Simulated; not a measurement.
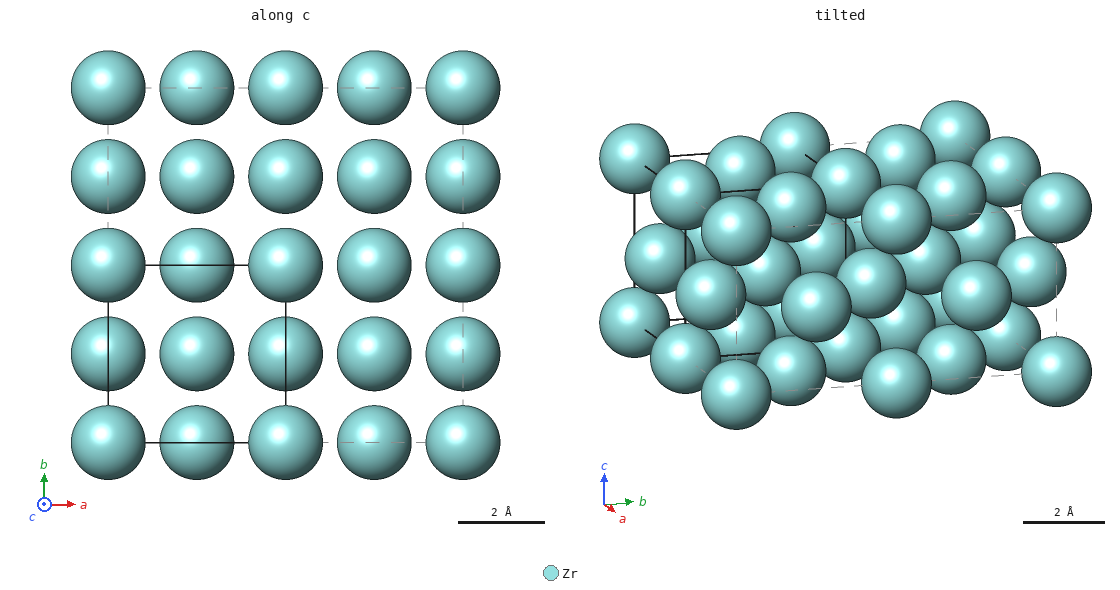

Crystal structure, spheres-only style, seen along the c axis and slightly off an axis. Solid lines give the conventional unit cell, repeated here 2×2×1 times.

Zr, space group Fm-3m (No. 225), a = 4.15 Å, b = 4.15 Å, c = 4.15 Å, α = 90.00°, β = 90.00°, γ = 90.00°.

Theory: DFT PBEsol, scalar-relativistic, plane waves, PAW. Numerical settings: a plane-wave cutoff of 420 eV, k-points about 0.15 Å⁻¹ apart, Gaussian smearing of 0.15 eV, no spin polarisation.

Question: Does it come out as a metal, or with a gap?

Answer: A metal: bands cross the Fermi level.

Question: How far is the cell from zero pressure?

Answer: The computed pressure is 30.0 GPa (compressed: it would expand).

It goes back to a structure as deposited in the Crystallography Open Database. The cell was then strained or its atoms displaced on purpose. It went into a calculation with the program.

At this level of theory the cell isn't at rest (compressed, at 30 GPa), so its distances can differ from those at equilibrium, the more so the softer the solid.

Time and hardware: the PBEsol single point behind this needed 1.3 s on one thread (processor not recorded). The program was a development build.
